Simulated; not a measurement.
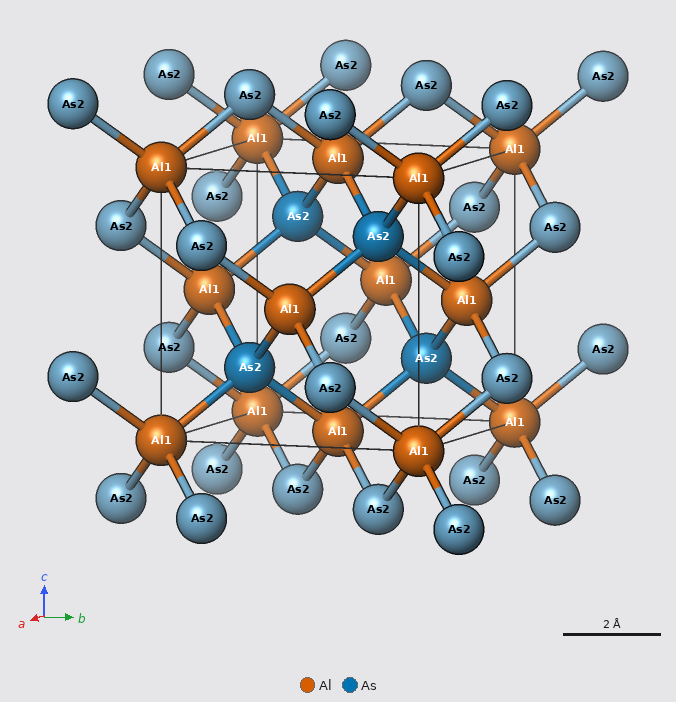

**Figure 1.** The starting structure (ball-and-stick view of the cell 4 times as large as that of the calculation, set on its symmetry axes, seen slightly off an axis; neighbours outside the cell are drawn fainter; atoms are numbered from 1 in the order of the input).

## Run report: AlAs, geometry relaxation

AlAs (F-43m, 2 atoms in the cell), computed with DFT, PBEsol, plane waves, PAW, no spin polarisation.

The structure derives from a Materials Project entry. The run did not end well. Figures and captions count atoms from 1; the log counts them from 0 in places.

### The program's output
```
The last accepted step is kept in [file] (removed where the run ends without a failure and the disk answers)
Engine: dft, x86_64-unknown-linux-gnu
Pseudopotentials: kind: paw
Pseudopotential: Al, paw, valence charge 3, recommended cutoff 420 eV (normal), Al.paw
Pseudopotential: As, paw, valence charge 15, recommended cutoff 420 eV (normal), As.paw
Functional definition: PBEsol
  exchange = pbesol_x
  correlation = pbesol_c
Crystal: 2 atoms, lattice volume = 45.711 Å³
Basis set: ecut = 420 eV, 893 PW (Γ), exchange–correlation on 54×54×54 points (8 copies of the dense FFT grid, shifted against one another)
Bands: 13, of which v1, the nominal top of the filled ones, is band 9 counted from 1 (8 counted from 0)
Symmetry: 24 space group operations
Space group: F-43m (ITA 216), of the structure as read, at distance tolerance 3.6e-5 Å
k-points: 29 of 512 (time reversal used)
Non-local potential: Al, projectors of the file, l = 0: 2, l = 1: 2, l = 2: 1
Non-local potential: As, projectors of the file, l = 0: 2, l = 1: 2, l = 2: 3, l = 3: 1
PAW form: soft (Blöchl's): semilocal exchange-correlation on the pseudo side does not see the compensation charge
PAW frozen core: Al, regenerated for the run's functional, and the local potential with it (the file was generated under x = pbe(κ = 0.804, μ = 0.2195149727645171), c = pbe(β = 0.06672455060314922))
PAW frozen core: As, regenerated for the run's functional, and the local potential with it (the file was generated under x = pbe(κ = 0.804, μ = 0.2195149727645171), c = pbe(β = 0.06672455060314922))
PAW one-centre angular grid: Al, 110 points (default); XC on 64 Gauss nodes
PAW one-centre angular grid: As, 590 points (default); XC on 64 Gauss nodes
Initial density: superposition of atomic densities (neutral atoms: chi_scale 0, normalization atom), corrected by the library's trained network
Initial wavefunctions: pseudopotential atomic-orbital guess
Functional: x = pbesol(κ = 0.804, μ = 0.12345679012345678), c = pbesol(β = 0.046)
SCF iter   1: F=—  HF=-5338.443636 eV  |F-HF|=—  |Δ(HF+E_count)|=         —  Δρ=2.72e-3  dr2=6.10e-3  ethr=1.77e-3  ⟨swp⟩=3.4  Hψ=4290  notcnv=0
preconditioner: auto → none  [insulator: Δε(μ)=1.305 eV  Ē_g=9.815 eV  σ=0.020 eV  W_gap=1.00  n_scr=14 (ndim 8)  ℏωp=15.5 eV  f_vac=0.006  D(μ)=0.00/eV (n_scr^D=0)  ε∞_Penn≈3.5]
SCF iter   2: F=—  HF=-5338.442128 eV  |F-HF|=—  |Δ(HF+E_count)|=   1.51e-3  Δρ=1.14e-3  dr2=6.08e-4  ethr=3.39e-5  ⟨swp⟩=2.2  Hψ=1956  notcnv=0
Error: did not converge after 2 iterations: dr2 = 6.08e-4 (threshold 1.00e-7), under the density mixer `msr1`, which `scf.mixing.algorithm: auto` chose by the deck's other keys (type `scf.mixing.algorithm: msr1` to keep it); raise `scf.max_iter`, which need not help a stalled SCF, or adjust the mixing (`scf.mixing`) or, under a smearing, its width (`scf.occupations.width`, in either direction: another width is another result); this SCF holds its density and magnetisation to the symmetry operations that it keeps, and cannot end on a state that breaks one of them: if the state sought breaks one, re-run with `crystal.symmetry.detect: false`, without `crystal.symmetry.time_reversal: true`, on a non-collinear deck whose state breaks time reversal, with `crystal.symmetry.time_reversal: false` beside it (there exact exchange or a DFT+U term alone can polarise the run; a magnetic state wants starting moments), where the deck allows it (that run may end on another state, and need not converge either); this run sums exchange and correlation on more points than the dense box has (`basis.xc_grid`), where a deck that converges on the dense box may not converge: try another level (where the key is left out runs that use forces, runs that use the stress, dielectric runs by a finite field, finite-displacement phonons, runs of phonons.displacement_patterns under a GGA or a meta-GGA, phonons by method: dfpt, dielectric runs by the response, runs on support functions, runs on PAW files under a meta-GGA or a hybrid on one, runs at kind: all_electron or under a hybrid on a GGA, runs under a text's formulas of a gradient, and runs on PAW files that evaluate rPW86 or Becke's exchange or LYP's correlation can take a finer level, which can go by the root key accuracy; a number is taken as typed), or, where it is served, `1`, the dense box, on which forces and the stress change with where the atoms sit on the grid; a lower level also moves a field's Born charges, by the response (dielectric, § Limitations, in the input reference) or by a finite field; under a meta-GGA, try another mixer (`scf.mixing.algorithm: anderson` or `broyden`); mind that the stability of the state on which such a run converges can go unchecked at the default of `scf.lower_state_search`; see `basis.xc_grid`, Limitations — the other mixer that `auto` picks from is left to try (`scf.mixing.algorithm: broyden`); it can need more iterations, either can converge an SCF that the other leaves open, and the two can end on different states; the input reference at `scf.mixing.algorithm` says more, and from which start to try it
```

This output came from the following input.

### Input file
```yaml
crystal:
  lattice:
    - [0.0, 2.8379008, 2.8379008]
    - [2.8379008, 0.0, 2.8379008]
    - [2.8379008, 2.8379008, 0.0]
  atoms:
    - { symbol: Al, position: [0.0, 0.0, 0.0] }
    - { symbol: As, position: [0.25, 0.25, 0.25] }
basis:
  ecutwfc: 420
kpoints:
  mp_grid: { grid: [8, 8, 8] }
hamiltonian:
  xc: pbesol
scf:
  occupations: { method: gaussian, width: 0.02 }
  max_iter: 2
output:
  forces: true
  eigenvalues: true
  stress: true
relax:
  adjacent_minimum: "off"
  f_tol: 0.005
  max_steps: 80
  cell: { stress_tol: 0.05 }
```

Run as:
```bash
dft run input.yaml --threads 4 --pin off --max-ram 8192MiB --backend cpu --events-out ev --progress --plain --runs-dir out
```

### Outcome

- outcome: not converged
- space group (tolerance 0.01 Å): F-43m (216)
- hardware: 4 threads of AMD EPYC (Zen 5), 176 GiB of memory available, shared host
- peak memory: 0.32 GiB

The input was spoiled on purpose: too few SCF iterations. The cap is below what the field needs. The run did not converge: “did not converge after 2 iterations: dr2 = 6.08e-4 (threshold 1.00e-7), under the density mixer `msr1`, which `scf.mixing.algorithm: auto` chose by the deck's other keys (type `scf.mixing.algorithm: msr1` to keep it) …” Its last values aren't those of a finished run.

The run behind this (2 atoms in its input, 2 SCF iterations) lasted 0.29 s of wall time on 4 threads of AMD EPYC 9R45 (Zen 5). The machine was shared, so the time is rough. The program was a development build.
